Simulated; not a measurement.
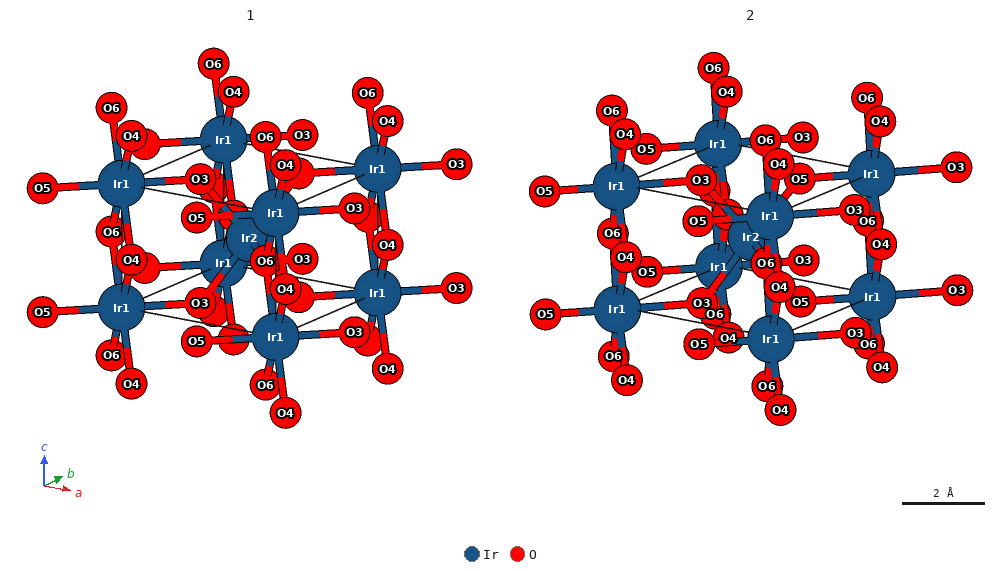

Two geometries of solid IrO2 (built on the IrO2-type type): one is the relaxed structure, the other was perturbed away from it. A ball-and-stick model of the cell of the calculation, seen from a free direction.

The calculation used DFT PBE+U, scalar-relativistic, plane waves, PAW. Settings: plane-wave cutoff 420 eV; k-point mesh 6 × 6 × 8; occupations gaussian; smearing width 0.05 eV; U Ir 2.0 eV; collinear spin.

> Which one is perturbed?

Structure 2 is the perturbed one. The cell is strained by +0.2 % along [1 1 −2], −0.9 % along [2 −1 1], −1.4 % roughly along [0 2 3] (volume −2.0 %) and atoms are displaced by up to 0.16 Å (root mean square over those that move 0.12 Å) relative to the cell: Ir1 0.13 Å roughly along [−1 0 −1], O4 0.16 Å along [−2 0 1]. No relaxation follows. Among the bonded contacts that change: Ir–O 2.010 → 1.854 to 2.090 Å, Ir–O 1.977 → 1.840 to 2.114 Å. The space group (tolerance 0.01 Å) goes from P4_2/mnm (No. 136) to P1 (No. 1). Energy change: +199 meV per atom. Pressure: 0.0 GPa before, 15.1 GPa after. The principal stresses (compression positive) are 26.5 GPa roughly along [0 1 3], 11.4 GPa along [1 3 −1], 7.2 GPa along [2 −1 0]. The largest force is 6.1 eV/Å, on Ir1, roughly along [1 0 1]. The forces mostly point back along the displacements (cosine −0.86). It is metallic before and after.

Wall times with 6 atoms in the input: PBE+U fixed-volume relaxation, 22 s; PBE+U single point, 63 s. They ran on 4 threads of Arm Neoverse V1. Launch command: `dft run input.yaml --threads 4 --pin off --max-ram 7168MiB --backend cpu --events-out ev --progress --plain --runs-dir out`. The times give a sense of scale, and aren't a controlled comparison. The hosts were shared with other jobs. The program was a development build.
